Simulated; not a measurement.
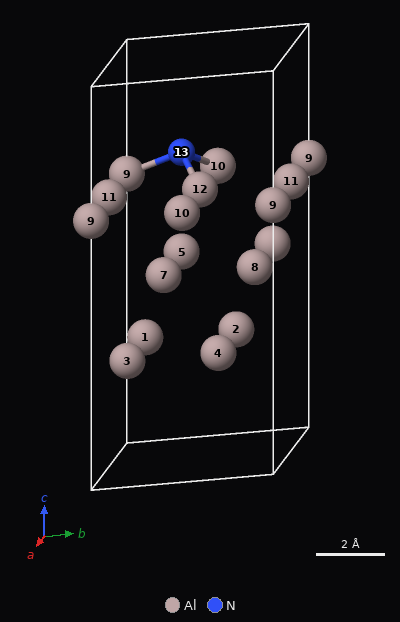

Fig. 1: The starting structure (ball-and-stick view of the cell of the calculation, with the vacuum cut short, seen slightly off an axis; bonded neighbours outside the cell are drawn too; atoms are numbered from 1 in the order of the input). An atom can appear more than once, as a periodic image.

# Al12N: geometry relaxation (part 1 of 2)

Al12N (slab, 13 atoms in the cell), computed with DFT PBE, scalar-relativistic, plane waves, PAW, no spin polarisation.

The structure derives from an entry of the Crystallography Open Database. The input holds or restrains some coordinates. Figures and captions count atoms from 1; the log counts them from 0 in places.

Input
```yaml
crystal:
  lattice:
    - [5.7143028096, 0.0, 0.0]
    - [-2.8571514048, 4.948731398, 0.0]
    - [0.0, 0.0, 20.1016424764]
  atoms:
    - { symbol: Al, position: [0.3333333333, 0.1666666667, 0.1989887147] }
    - { symbol: Al, position: [0.3333333333, 0.6666666667, 0.1989887147] }
    - { symbol: Al, position: [0.8333333333, 0.1666666667, 0.1989887147] }
    - { symbol: Al, position: [0.8333333333, 0.6666666667, 0.1989887147] }
    - { symbol: Al, position: [0.1666666667, 0.3333333333, 0.3134533099] }
    - { symbol: Al, position: [0.1666666667, 0.8333333333, 0.3134533099] }
    - { symbol: Al, position: [0.6666666667, 0.3333333333, 0.3134533099] }
    - { symbol: Al, position: [0.6666666667, 0.8333333333, 0.3134533099] }
    - { symbol: Al, position: [0.0, 0.0, 0.4279074452] }
    - { symbol: Al, position: [0.0, 0.5, 0.4279074452] }
    - { symbol: Al, position: [0.5, 0.0, 0.4279074452] }
    - { symbol: Al, position: [0.5, 0.5, 0.4279074452] }
    - { symbol: "N", position: [0.1666666667, 0.3333333333, 0.4645215549] }
basis:
  ecutwfc: 420
kpoints:
  mp_grid: { grid: [6, 6, 1] }
hamiltonian:
  xc: pbe
scf:
  occupations: { method: gaussian, width: 0.1 }
output:
  forces: true
  eigenvalues: true
  write_density: true
  write_potential: true
  elf: true
  volumetric_format: npy
relax:
  adjacent_minimum: "off"
  f_tol: 0.025
  max_steps: 16
  constraints:
    - { sites: [0, 1, 2, 3, 4, 5, 6, 7, 8, 9, 10, 11] }
    - { sites: [12], fix: xy }
efield:
  axis: 3
  dipole_correction: true
  ramp_width: 0.04
```

Launch command:
```bash
dft run input.yaml --threads 4 --pin off --max-ram 12288MiB --backend cpu --events-out ev --progress --plain --runs-dir out
```

Log
```
Engine: dft, aarch64-unknown-linux-gnu
Pseudopotentials: kind: paw
Pseudopotential: Al, paw, valence charge 3, recommended cutoff 420 eV (normal), Al.paw
Pseudopotential: N, paw, valence charge 5, recommended cutoff 420 eV (normal), N.paw
Functional definition: PBE
  parameter kappa = 0.804
  parameter beta = 0.06672455060314922
  exchange = pbe_x(kappa = kappa, mu = beta*pi^2/3)
  correlation = pbe_c(beta = beta)
Crystal: 13 atoms, lattice volume = 568.445 Å³
Basis set: ecut = 420 eV, 11155 PW (Γ), exchange–correlation on 80×80×270 points (8 copies of the dense FFT grid, shifted against one another)
Bands: 34, of which v1, the nominal top of the filled ones, is band 21 counted from 1 (20 counted from 0)
Symmetry: 6 space group operations
Space group: P3m1 (ITA 156), of the structure as read, at distance tolerance 8.3e-5 Å
k-points: 7 of 36 (time reversal used)
Non-local potential: Al, projectors of the file, l = 0: 2, l = 1: 2, l = 2: 1
Non-local potential: N, projectors of the file, l = 0: 2, l = 1: 2, l = 2: 1
PAW form: soft (Blöchl's): semilocal exchange-correlation on the pseudo side does not see the compensation charge
PAW one-centre angular grid: Al, 110 points (default); XC on 64 Gauss nodes
PAW one-centre angular grid: N, 110 points (default); XC on 64 Gauss nodes
Initial density: superposition of atomic densities (neutral atoms: chi_scale 0, normalization atom), corrected by the library's trained network
Initial wavefunctions: pseudopotential atomic-orbital guess
Functional: x = pbe(κ = 0.804, μ = 0.2195149727645171), c = pbe(β = 0.06672455060314922)
SCF iter   1: F=—  HF=-6831.920115 eV  |F-HF|=—  |Δ(HF+E_count)|=         —  Δρ=2.40e-3  dr2=1.49e-1  ethr=1.77e-3  p=-0.093 e·Å  D=-2.96e-2 V/Å  ΔV_dip=0.60 eV  dr2_dipole=3.12e-2  V_vac-E_F(+/−)=4.49/3.90 eV  ⟨swp⟩=15.4  Hψ=1743  notcnv=0
efield: sawtooth ramp at fractional position 0.8118 (placed from the atoms, in the widest stretch of the axis that holds none; the zero of the levels goes with the place), width 0.0400; the density the first Hamiltonian is built on has a dipole p = -0.093 e·Å; the dipole correction subtracts the counter field D = -2.96e-2 V/Å, which shifts the + side's vacuum level by +0.60 eV against the − side's; the planar-averaged density in the ramp window peaks in size at 1.9e-5 e/Å³
preconditioner: auto → LDOS  [insulator: Δε(μ)=0.163 eV  Ē_g=6.422 eV  σ=0.100 eV  W_gap=0.67  n_scr=52 (ndim 8)  ℏωp=9.7 eV  f_vac=0.523  D(μ)=4.31/eV (n_scr^D=6)  ε∞_Penn≈3.3  β→1.0]
SCF iter   2: F=—  HF=-6831.912196 eV  |F-HF|=—  |Δ(HF+E_count)|=   7.92e-3  Δρ=1.38e-3  dr2=3.72e-2  ethr=3.63e-4  p=-0.041 e·Å  D=-1.30e-2 V/Å  ΔV_dip=0.26 eV  dr2_dipole=9.05e-3  V_vac-E_F(+/−)=4.29/4.03 eV  ⟨swp⟩=2.6  Hψ=427  notcnv=0  defer=25
SCF iter   3: F=—  HF=-6831.907968 eV  |F-HF|=—  |Δ(HF+E_count)|=   4.23e-3  Δρ=3.03e-4  dr2=1.35e-3  ethr=9.07e-5  p=-0.059 e·Å  D=-1.89e-2 V/Å  ΔV_dip=0.38 eV  dr2_dipole=2.05e-6  V_vac-E_F(+/−)=4.39/4.00 eV  ⟨swp⟩=2.0  Hψ=294  notcnv=0  defer=25
SCF iter   4: F=—  HF=-6831.907894 eV  |F-HF|=—  |Δ(HF+E_count)|=   7.43e-5  Δρ=8.64e-5  dr2=8.02e-5  ethr=3.30e-6  p=-0.057 e·Å  D=-1.80e-2 V/Å  ΔV_dip=0.36 eV  dr2_dipole=1.27e-7  V_vac-E_F(+/−)=4.37/4.01 eV  ⟨swp⟩=2.9  Hψ=414  notcnv=0  defer=20
iter 5 did not close the SCF: its close was put off for the readings that it lacked (scf_convergence_deferred on its scf_iter line)
SCF iter   5: F=-6831.907902 eV  HF=-6831.907902 eV  |F-HF|=5.08e-7  |Δ(HF+E_count)|=   7.84e-6  Δρ=1.99e-5  dr2=3.28e-6  ethr=1.96e-7  p=-0.057 e·Å  D=-1.81e-2 V/Å  ΔV_dip=0.36 eV  dr2_dipole=4.81e-7  V_vac-E_F(+/−)=4.37/4.01 eV  ⟨swp⟩=2.1  Hψ=323  notcnv=0  defer=19
SCF iter   6: F=-6831.907904 eV  HF=-6831.907904 eV  |F-HF|=2.83e-7  |Δ(HF+E_count)|=   2.17e-6  Δρ=4.62e-6  dr2=1.09e-7  ethr=7.99e-9  p=-0.057 e·Å  D=-1.81e-2 V/Å  ΔV_dip=0.36 eV  dr2_dipole=4.91e-9  V_vac-E_F(+/−)=4.37/4.01 eV  ⟨swp⟩=23.7  Hψ=2604  notcnv=0
SCF 1 converged in 6 iterations: F = -6831.907904 eV  dr2 = 1.09e-7
  greatest PAW one-centre occupation: 0.811 electrons in one spin orbital (limit 2), on the N atom at site 12 (counted from 0), in its partial waves of l = 0
relax step   1: F+E_penalty+E_count = -6831.90790443 eV  Δ(F+E_penalty+E_count) = +0.000e0 eV  max|allowed force component| = 8.691e-1 eV/Å  Δτ_max = 0.0000 Å  (6 SCF iters, dr2 threshold 1.56e-5 eV, accepted)
Initial density: handed on by an earlier stage of this run
Initial wavefunctions: those handed on with the density
iter 1 solved again at ethr=2.29e-5 eV; its pass at ethr=3.10e-3 eV (dr2=9.40e-3 eV) is discarded
SCF iter   1: F=—  HF=-6831.935583 eV  |F-HF|=—  |Δ(HF+E_count)|=         —  Δρ=1.12e-3  dr2=9.92e-3  ethr=2.29e-5  p=-0.057 e·Å  D=-1.81e-2 V/Å  ΔV_dip=0.36 eV  dr2_dipole=3.48e-4  V_vac-E_F(+/−)=4.37/4.01 eV  ⟨swp⟩=2.1  Hψ=749  notcnv=0  defer=40
efield: sawtooth ramp at fractional position 0.8118 (handed on by an earlier solve), width 0.0400; the density the first Hamiltonian is built on has a dipole p = -0.057 e·Å; the dipole correction subtracts the counter field D = -1.81e-2 V/Å, which shifts the + side's vacuum level by +0.36 eV against the − side's; the planar-averaged density in the ramp window peaks in size at 2.7e-7 e/Å³
preconditioner: auto → LDOS  [insulator: Δε(μ)=0.150 eV  Ē_g=6.409 eV  σ=0.100 eV  W_gap=0.59  n_scr=52 (ndim 8)  ℏωp=9.7 eV  f_vac=0.526  D(μ)=4.20/eV (n_scr^D=6)  ε∞_Penn≈3.3  β→1.0]
SCF iter   2: F=—  HF=-6831.933798 eV  |F-HF|=—  |Δ(HF+E_count)|=   1.78e-3  Δρ=7.19e-4  dr2=5.90e-3  ethr=2.29e-5  p=-0.076 e·Å  D=-2.41e-2 V/Å  ΔV_dip=0.48 eV  dr2_dipole=5.05e-4  V_vac-E_F(+/−)=4.49/4.00 eV  ⟨swp⟩=2.3  Hψ=367  notcnv=0  defer=40
SCF iter   3: F=—  HF=-6831.931996 eV  |F-HF|=—  |Δ(HF+E_count)|=   1.80e-3  Δρ=9.00e-5  dr2=1.03e-4  ethr=1.44e-5  p=-0.067 e·Å  D=-2.12e-2 V/Å  ΔV_dip=0.43 eV  dr2_dipole=1.71e-6  V_vac-E_F(+/−)=4.43/4.01 eV  ⟨swp⟩=2.0  Hψ=339  notcnv=0  defer=40
SCF iter   4: F=-6831.931979 eV  HF=-6831.931980 eV  |F-HF|=1.56e-6  |Δ(HF+E_count)|=   1.60e-5  Δρ=1.90e-5  dr2=4.05e-6  ethr=1.15e-7  p=-0.067 e·Å  D=-2.13e-2 V/Å  ΔV_dip=0.43 eV  dr2_dipole=3.29e-7  V_vac-E_F(+/−)=4.43/4.01 eV  ⟨swp⟩=20.9  Hψ=2736  notcnv=0
SCF 2 converged in 4 iterations: F = -6831.931979 eV  dr2 = 4.05e-6
  greatest PAW one-centre occupation: 0.810 electrons in one spin orbital (limit 2), on the N atom at site 12 (counted from 0), in its partial waves of l = 0
relax step   2: F+E_penalty+E_count = -6831.93197857 eV  Δ(F+E_penalty+E_count) = -2.407e-2 eV  max|allowed force component| = 5.555e-1 eV/Å  Δτ_max = 0.0338 Å  (4 SCF iters, dr2 threshold 4.72e-5 eV, accepted)
SCF iter   1: F=—  HF=-6831.959148 eV  |F-HF|=—  |Δ(HF+E_count)|=         —  Δρ=1.97e-3  dr2=3.01e-2  ethr=7.38e-4  p=-0.067 e·Å  D=-2.13e-2 V/Å  ΔV_dip=0.43 eV  dr2_dipole=6.26e-4  V_vac-E_F(+/−)=4.43/4.00 eV  ⟨swp⟩=2.1  Hψ=552  notcnv=0  defer=39
efield: sawtooth ramp at fractional position 0.8118 (handed on by an earlier solve), width 0.0400; the density the first Hamiltonian is built on has a dipole p = -0.067 e·Å; the dipole correction subtracts the counter field D = -2.13e-2 V/Å, which shifts the + side's vacuum level by +0.43 eV against the − side's; the planar-averaged density in the ramp window peaks in size at 2.8e-7 e/Å³
preconditioner: auto → LDOS  [insulator: Δε(μ)=0.160 eV  Ē_g=6.386 eV  σ=0.100 eV  W_gap=0.62  n_scr=52 (ndim 8)  ℏωp=9.7 eV  f_vac=0.525  D(μ)=4.27/eV (n_scr^D=6)  ε∞_Penn≈3.3  β→1.0]
SCF iter   2: F=—  HF=-6831.953119 eV  |F-HF|=—  |Δ(HF+E_count)|=   6.03e-3  Δρ=1.20e-3  dr2=1.59e-2  ethr=7.34e-5  p=-0.098 e·Å  D=-3.13e-2 V/Å  ΔV_dip=0.63 eV  dr2_dipole=8.95e-4  V_vac-E_F(+/−)=4.63/4.00 eV  ⟨swp⟩=2.7  Hψ=466  notcnv=0  defer=40
SCF iter   3: F=—  HF=-6831.948348 eV  |F-HF|=—  |Δ(HF+E_count)|=   4.77e-3  Δρ=1.70e-4  dr2=3.77e-4  ethr=3.87e-5  p=-0.084 e·Å  D=-2.66e-2 V/Å  ΔV_dip=0.54 eV  dr2_dipole=2.59e-5  V_vac-E_F(+/−)=4.54/4.00 eV  ⟨swp⟩=2.0  Hψ=341  notcnv=0  defer=40
SCF iter   4: F=-6831.948251 eV  HF=-6831.948255 eV  |F-HF|=4.56e-6  |Δ(HF+E_count)|=   9.24e-5  Δρ=3.45e-5  dr2=1.18e-5  ethr=4.70e-8  p=-0.085 e·Å  D=-2.71e-2 V/Å  ΔV_dip=0.54 eV  dr2_dipole=1.07e-6  V_vac-E_F(+/−)=4.55/4.00 eV  ⟨swp⟩=23.4  Hψ=2879  notcnv=0
SCF 3 converged in 4 iterations: F = -6831.948251 eV  dr2 = 1.18e-5
relax step   3: F+E_penalty+E_count = -6831.94825069 eV  Δ(F+E_penalty+E_count) = -1.627e-2 eV  max|allowed force component| = 7.542e-3 eV/Å  Δτ_max = 0.0590 Å  (4 SCF iters, dr2 threshold 1.93e-5 eV, accepted)
iter 1 solved again at ethr=3.14e-8 eV; its pass at ethr=3.10e-3 eV (dr2=1.29e-5 eV) is discarded
SCF iter   1: F=—  HF=-6831.948213 eV  |F-HF|=—  |Δ(HF+E_count)|=         —  Δρ=3.48e-5  dr2=1.29e-5  ethr=3.14e-8  p=-0.085 e·Å  D=-2.71e-2 V/Å  ΔV_dip=0.54 eV  dr2_dipole=1.40e-6  V_vac-E_F(+/−)=4.55/4.00 eV  ⟨swp⟩=1.0  Hψ=644  notcnv=0
efield: sawtooth ramp at fractional position 0.8118 (handed on by an earlier solve), width 0.0400; the density the first Hamiltonian is built on has a dipole p = -0.085 e·Å; the dipole correction subtracts the counter field D = -2.71e-2 V/Å, which shifts the + side's vacuum level by +0.54 eV against the − side's; the planar-averaged density in the ramp window peaks in size at 3.0e-7 e/Å³
preconditioner: auto → LDOS  [insulator: Δε(μ)=0.155 eV  Ē_g=6.393 eV  σ=0.100 eV  W_gap=0.60  n_scr=52 (ndim 8)  ℏωp=9.7 eV  f_vac=0.525  D(μ)=4.20/eV (n_scr^D=6)  ε∞_Penn≈3.3  β→1.0]
SCF iter   2: F=—  HF=-6831.948259 eV  |F-HF|=—  |Δ(HF+E_count)|=   4.57e-5  Δρ=1.48e-5  dr2=4.05e-6  ethr=3.14e-8  p=-0.085 e·Å  D=-2.70e-2 V/Å  ΔV_dip=0.54 eV  dr2_dipole=1.80e-7  V_vac-E_F(+/−)=4.55/4.00 eV  ⟨swp⟩=2.0  Hψ=310  notcnv=0
SCF iter   3: F=—  HF=-6831.948259 eV  |F-HF|=—  |Δ(HF+E_count)|=   1.40e-7  Δρ=5.49e-6  dr2=5.33e-7  ethr=9.88e-9  p=-0.085 e·Å  D=-2.70e-2 V/Å  ΔV_dip=0.54 eV  dr2_dipole=1.21e-10  V_vac-E_F(+/−)=4.55/4.00 eV  ⟨swp⟩=2.0  Hψ=345  notcnv=0
SCF iter   4: F=-6831.948259 eV  HF=-6831.948259 eV  |F-HF|=2.89e-10  |Δ(HF+E_count)|=   1.53e-8  Δρ=1.03e-6  dr2=1.78e-8  ethr=2.44e-10  p=-0.085 e·Å  D=-2.70e-2 V/Å  ΔV_dip=0.54 eV  dr2_dipole=3.01e-9  V_vac-E_F(+/−)=4.55/4.00 eV  ⟨swp⟩=13.7  Hψ=1944  notcnv=0
SCF 4 converged in 4 iterations: F = -6831.948259 eV  dr2 = 1.78e-8
relax step   4: F+E_penalty+E_count = -6831.94825875 eV  Δ(F+E_penalty+E_count) = -8.055e-6 eV  max|allowed force component| = 5.985e-3 eV/Å  Δτ_max = 0.0000 Å  (4 SCF iters, accepted)
```

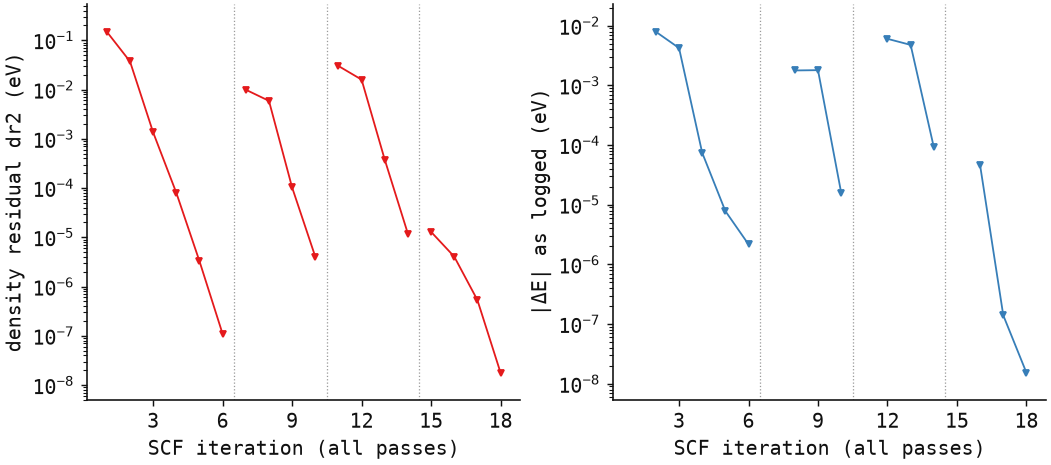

Fig. 2: Convergence of the self-consistent field: density residual dr2 and size of the energy change against the SCF iteration. The dotted lines part the SCF passes of the relaxation: geometry steps, rejected trials and re-solves on a re-selected basis. The passes take 6, 4, 4 and 4 iterations.

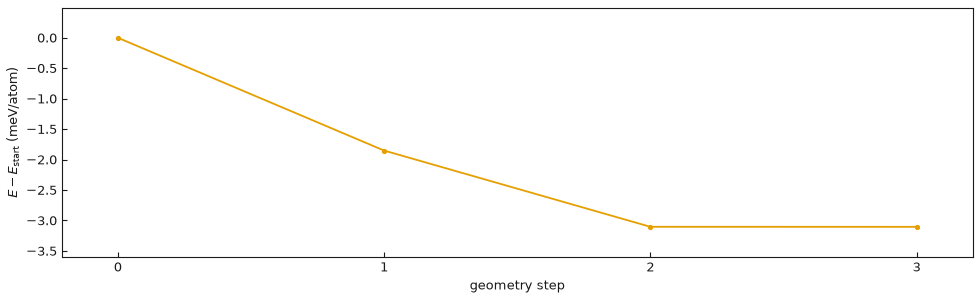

Fig. 3: Progress of the restrained relaxation, step by step (the first geometry is step 0 here and step 1 in the log).

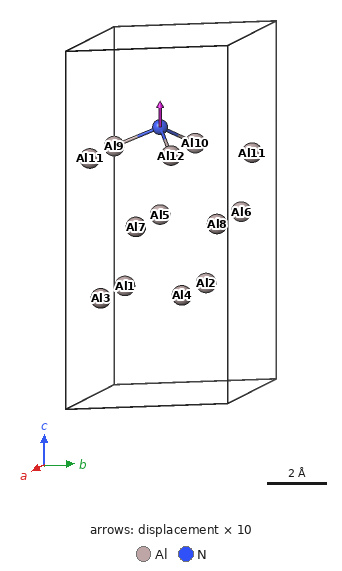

Fig. 4: The starting structure with the displacements as pink arrows, magnified 10 times (ball-and-stick view of the cell of the calculation, with the vacuum cut short, seen slightly off an axis). The largest move is that of N13, 0.093 Å. Al stays in place. The cell stays as it was. Distances before and after: Al10–N13 1.806 → 1.846 Å. Among the angles that change: Al9–N13–Al10 104.5° → 101.4°. Over 3 geometry steps the energy falls by 3.1 meV per atom. The largest force component left free by the constraints goes from 0.87 to 0.006 eV/Å. (Atoms are counted from 1 in the order of the input.)

Time and hardware: a run of the PBE relaxation behind this (13 atoms in its input) took 14 s (wall time) on 4 threads of Arm Neoverse V1, with a peak memory of 0.83 GiB. The host was shared, so the time is rough. The program was a development build.
